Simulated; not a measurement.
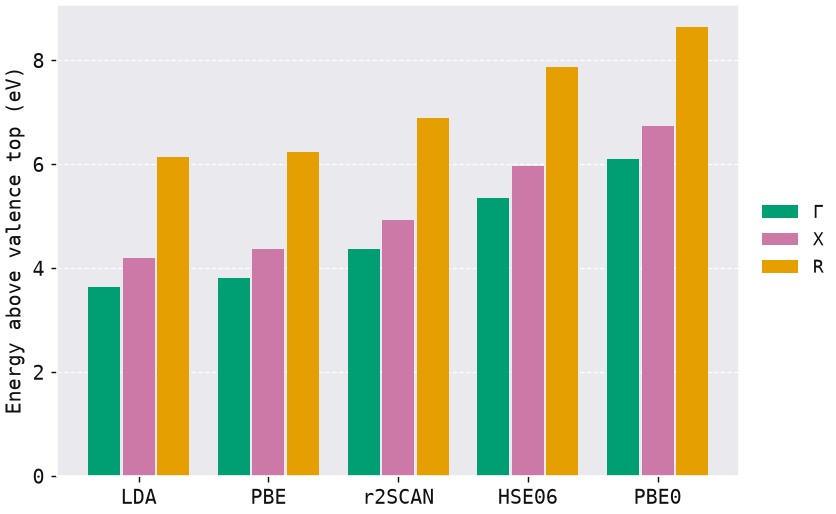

Lowest conduction level at each named k point, counted from the valence-band top at R, by several methods on one cell of cubic perovskite-type SrHfO$_{3}$, space group Pm-3m (No. 221), 5 atoms in the cell, relaxed with r2SCAN; cubic a = 4.118 Å. All runs are without spin-orbit coupling and carry no moments. The cell is at 4 GPa in PBE.

Question: Does PBE0 shift these levels rigidly from PBE?

Answer: The shifts are +2.29 eV at Γ, +2.35 eV at X and +2.41 eV at R, and at points that aren't plotted +2.54 eV (M): over the named points that both runs hold, a spread of 0.25 eV on a mean of 2.40 eV, so one shift describes them only roughly.

Question: How do the methods rank at Γ?

Answer: From low to high: LDA 3.64, PBE 3.82, r2SCAN 4.37, HSE06 5.36, PBE0 6.11 eV.

Question: Do the methods agree on which of these conduction levels is lowest?

Answer: Yes: all put it at Γ.

| method | program | Γ (eV) | X (eV) | R (eV) |
| --- | --- | --- | --- | --- |
| LDA | unnamed code | 3.64 | 4.20 | 6.15 |
| PBE | unnamed code | 3.82 | 4.38 | 6.23 |
| r2SCAN | unnamed code | 4.37 | 4.92 | 6.90 |
| HSE06 | unnamed code | 5.36 | 5.97 | 7.88 |
| PBE0 | unnamed code | 6.11 | 6.73 | 8.64 |

Settings. LDA: built-in PAW set, 6×6×6 k mesh, 420 eV cutoff, fixed occupations. PBE: built-in PAW set, 6×6×6 k mesh, 420 eV cutoff, Fermi-Dirac smearing of 0.02 eV. r2SCAN: built-in PAW set, 6×6×6 k mesh, 500 eV cutoff, fixed occupations. HSE06: built-in PAW set, 4×4×4 k mesh, 420 eV cutoff, fixed occupations. PBE0: built-in PAW set, 4×4×4 k mesh, 420 eV cutoff, fixed occupations.

These are five of the 6 methods that were run on this cell. Spin-orbit coupling is left out, which matters for Hf. SrHfO3 is cubic only at high temperature; at room temperature it is distorted. LDA, r2SCAN, HSE06 and PBE0: the PAW data sets were made with another functional. LDA, GGA and most meta-GGA functionals understate gaps.

Wall times with 5 atoms in the input: PBE band structure, 0.73 s on 4 threads; r2SCAN single point, 1.1 s on 4 threads; LDA single point, 1.6 s on 2 threads; HSE06 single point, 14 s on 4 threads; PBE0 single point, 14 s on 4 threads. They ran on AMD EPYC 7R13 (Zen 3) or AMD EPYC 9R45 (Zen 5). Launch command of the longest: `dft run input.yaml --threads 4 --pin off --max-ram 6451MiB --backend cpu --events-out ev --progress --plain --runs-dir out`. This isn't a like-for-like benchmark. The hosts were shared, and the program was a development build.
